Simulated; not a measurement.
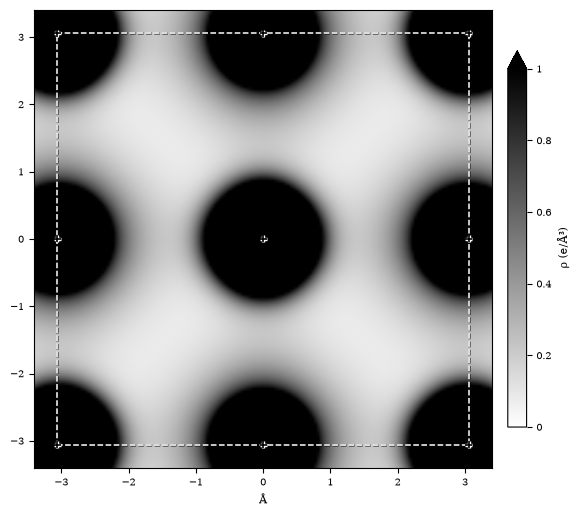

The valence charge density (pseudo) on a plane through atoms (crosses mark nuclei in the plane).

All numbers below come from DFT PBEsol, scalar-relativistic, plane waves, PAW.

Candidates:
A. YSb, a = 6.12 Å, b = 6.12 Å, c = 6.12 Å, α = 90.00°, β = 90.00°, γ = 90.00°. Space group Fm-3m.
B. Te$_{2}$Au, a = 4.16 Å, b = 4.16 Å, c = 5.08 Å, α = 90.00°, β = 90.00°, γ = 120.00°. Space group P-3m1; computed without spin polarisation.
C. SnSe$_{2}$, a = 3.82 Å, b = 3.82 Å, c = 6.15 Å, α = 90.00°, β = 90.00°, γ = 120.00°. Space group P-3m1; a structure from a database of computed crystals, not necessarily the ambient phase.

Q: Which system is this?

A: Candidate A: YSb on the (100) plane of the conventional cell, which holds Y and Sb. Y–Sb (3.06 Å): the density is about 0.23 e/Å³ at the midpoint.

Wall-clock times: PBEsol single point (2 atoms), 17 s; PBEsol cell relaxation (2 runs, 3 atoms), 85 s to 1.9 min each. They ran on one thread of Arm Neoverse V1 or Arm Neoverse V2. This isn't a like-for-like benchmark. The hosts were shared, and the program was a development build.
